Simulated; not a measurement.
```
CELL_PARAMETERS angstrom
4.19758 0.00000 0.00000
0.00000 4.19758 0.00000
0.00000 0.00000 4.19758
ATOMIC_POSITIONS crystal
Nb 0.50000 0.00000 0.00000
Nb 0.00000 0.50000 0.00000
Nb 0.00000 0.00000 0.50000
Nb 0.50000 0.50000 0.50000
N 0.00000 0.00000 0.00000
N 0.50000 0.50000 0.00000
N 0.50000 0.00000 0.50000
N 0.00000 0.50000 0.50000
```

Space group Fm-3m; computed pressure about 56 GPa in this cell; PAW files of the earlier set (soft_1).

The calculation used an electronic-structure code, DFT PBEsol, scalar-relativistic, plane waves, PAW.

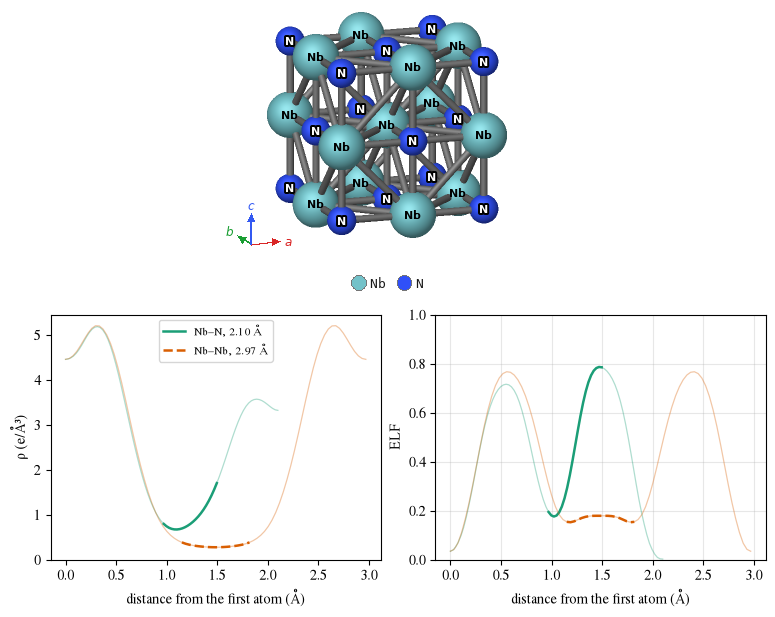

NbN. Valence charge density (pseudo) and ELF along straight lines between neighbouring atoms. Thin, pale parts lie inside the atomic spheres. The structure is drawn too.

Core electrons are frozen (PAW), and the valence fields are smoothed inside the atomic spheres.

Compare the contacts.

Answer. Nb–N (2.10 Å): ρ is about 0.68 e/Å³ halfway; the ELF peaks at about 0.80 in the valence shell of N, 0.6 Å from its nucleus, and drops to about 0.20 between the two atoms (no shared electron pair shows on this line).
Nb–Nb (2.97 Å): the density is about 0.28 e/Å³ at the midpoint; the ELF is about 0.20 at the midpoint; no shared electron pair shows on this line.

Cost: the PBEsol single point behind this (2 atoms in its input) needed 16 s of wall time on one thread of Arm Neoverse N1, with a peak memory of 0.37 GiB. Launch command: `dft run input.yaml --threads 1 --pin off --max-ram 2048MiB --backend cpu --events-out ev --progress --plain --runs-dir out`. The host was shared, so the time is rough. The program was a development build.
